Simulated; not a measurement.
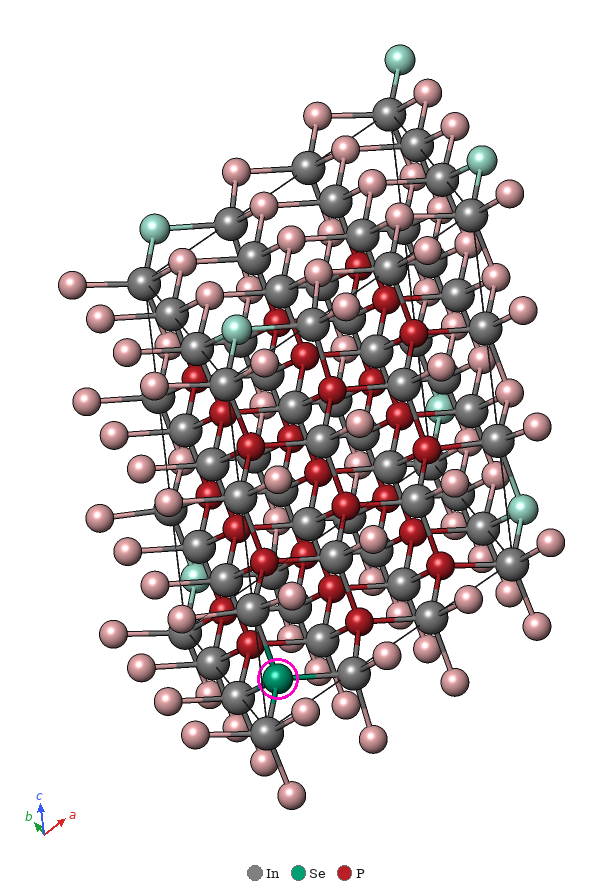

View slightly off an axis, drawn as a ball-and-stick model. The parallelepiped is the simulation cell. Bonds that leave the box are completed with the atoms at their other ends, in fainter colours.

Unit-cell dimensions: a = 12.43 Å, b = 12.43 Å, c = 12.43 Å, α = 60.00°, β = 60.00°, γ = 60.00°.

The composition is In$_{27}$P$_{26}$Se.

Q: Give the crystal system and centring.

A: Face-centred cubic.

Q: Give the element and the coordination of the marked atom.

A: It is the only selenium atom in the cell, bonded to four In in a tetrahedral arrangement at about 2.7 Å.

Q: How many neighbours does P have, and of what kind?

A: Each P has four In in a tetrahedral arrangement at about 2.5 Å.

Q: In how many dimensions do the bonds extend?

A: The bonds build a three-dimensional framework.

Origin of the cell: a structure as deposited in the Crystallography Open Database, repeated into a supercell with a point defect put in. The atoms were relaxed in a fixed cell with DFT, PBE, plane-wave PAW, scalar-relativistic.

A run of the calculation behind this (54 atoms in its input) took 70 s (wall time) on 4 threads of AMD EPYC 9R14 (Zen 4), with a peak memory of 6.5 GiB. The host was shared, so the time is rough. The program was a development build.
